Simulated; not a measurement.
System: ZrSe₃, space group P2_1/m (No. 11), 8 atoms in the cell.

```
Zr Se
1.0
     5.41090    0.00000    0.00000
     0.00000    3.74880    0.00000
    -1.22942    0.00000    9.36363
Zr Se
2 6
Direct
  0.71500 0.75000 0.34400
  0.28500 0.25000 0.65600
  0.11200 0.75000 0.83100
  0.88800 0.25000 0.16900
  0.54400 0.75000 0.82600
  0.45600 0.25000 0.17400
  0.23800 0.75000 0.44600
  0.76200 0.25000 0.55400
```

Level of theory: PBEsol, built-in PAW, no spin polarisation, no spin-orbit coupling, 5×7×3 k mesh, 420 eV cutoff, Fermi-Dirac smearing of 0.05 eV.

What does the calculation give for the electronic structure? The path is Γ–Y–H–C–E–M1–A–X–H1|M–D–Z|Y–D.

The bands leave a gap. The gap along this path is 0.31 eV and indirect, from the valence-band top at Γ to the conduction-band bottom between A and X; the smallest direct gap is 0.60 eV, between Γ and Y. At X the lowest conduction band lies only 0.01 eV higher. At Y the top valence band lies only 0.09 eV lower. The top valence level at Γ is a single band, not degenerate (spin aside). The next level lies only 0.11 eV lower. The top valence band spans 1.4 eV and the lowest conduction band 2.1 eV. The direct gaps are 0.63 eV at X, 0.77 eV at H and 1.89 eV at A.

Spin-orbit coupling is left out, which matters for Se. The PAW data sets were made with another functional. LDA, GGA and most meta-GGA functionals understate gaps. In reduced coordinates of the cell that was run, Y is (0, 0, 0.5), H is (−0.471, 0, 0.607), C is (−0.5, 0, 0.5), E is (−0.5, 0.5, 0.5), M1 is (−0.529, 0.5, 0.393), A is (−0.5, 0.5, 0), X is (−0.5, 0, 0), H1 is (−0.529, 0, 0.393), M is (−0.471, 0.5, 0.607), D is (0, 0.5, 0.5) and Z is (0, 0.5, 0).

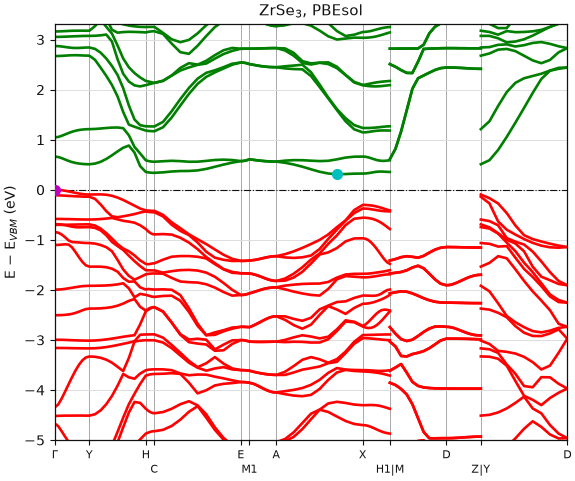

Band structure. Energies are counted from the top of the valence band.

Run time: the PBEsol band structure behind this (8 atoms in its input) took 12 s of wall time on 4 threads of Intel Xeon 6975P-C (Granite Rapids), with a peak memory of 1.2 GiB. The command was `dft run input.yaml --threads 4 --pin off --max-ram 11264MiB --backend cpu --events-out ev --progress --plain --runs-dir out`. The host was shared, so the time is rough. The program was a development build.
